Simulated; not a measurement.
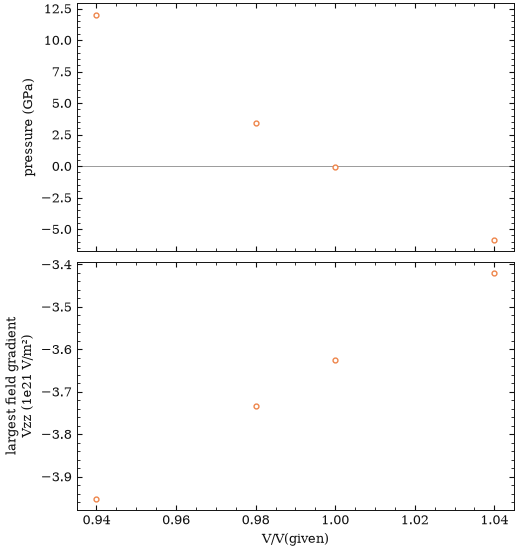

The picture above shows the pressure and largest field gradient Vzz against V/V(given) for TlPd₃, space group I4/mmm (No. 139).

Cell as given: a = 4.759 Å, b = 4.759 Å, c = 4.759 Å, α = 128.35°, β = 128.35°, γ = 76.06°; 4 atoms.

Method: periodic Kohn-Sham DFT of a crystal at fixed atoms, scaled to the stated factor times the given cell; pressure positive in compression. Level: PBEsol, no spin-orbit coupling.

method all-electron PAW; relativity scalar; k mesh 12×12×12; occupations Fermi–Dirac; smearing width 0.08 eV; nucleus Gaussian.

V(given) is 16.11 Å³/atom.

The point at V/V(given) 1.01 is left out of the plot. What does the calculation give there?

| V/V(given) | pressure (GPa) | largest field gradient Vzz (1e21 V/m²) |
| --- | --- | --- |
| 1.01 | −1.7 | −3.573 |

Caveats: field gradient without spin-orbit coupling on heavy atoms; no gap: field gradients move with the k mesh; no spin-orbit coupling on heavy atoms; the atomic fractions, and in a volume scan the shape, are frozen while scaling, which makes layered, chain and framework solids too stiff.

Time and hardware: 5 timed runs behind this (inputs of 4 atoms) needed 31 s to 1.9 min of wall time each (median 35 s), on one thread of AMD EPYC 7R43 (Zen 3) or Intel Xeon 6975P-C (Granite Rapids). The hosts were shared, and the program was a development build.
